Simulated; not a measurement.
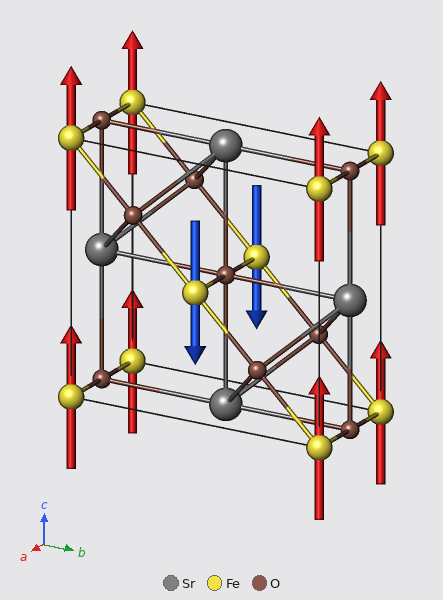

A ball-and-stick rendering, viewed slightly off an axis. The edges of the cell (the run's own, in a reduced setting) are marked. Arrows are the site magnetic moments above 0.25 μB (those induced on non-metal atoms are left out); longer means larger, and red and blue are up and down (without spin-orbit coupling the axis itself is arbitrary).

This is the lowest state found for SrFeO$_{2}$. The numbers come from DFT, PAW plane waves, r2SCAN, using E_cut = 500 eV, k-points about 0.31 Å⁻¹ apart, Gaussian smearing of 0.052 eV, collinear spins.

### How are the moments ordered?

Antiferromagnetic (within this cell). Site moments: 1 Fe +3.4 μB and 1 Fe −3.4 μB. The net spin moment of the whole cell is 0.0 μB.

Provenance: a structure as deposited in the Crystallography Open Database, scaled to 102.2 % of the listed volume; not relaxed. An electronic-structure calculation with the program was run on it.

Run time: the run behind this (8 atoms in its input) took 2.5 min of wall time on one thread (processor not recorded). The program was a development build.
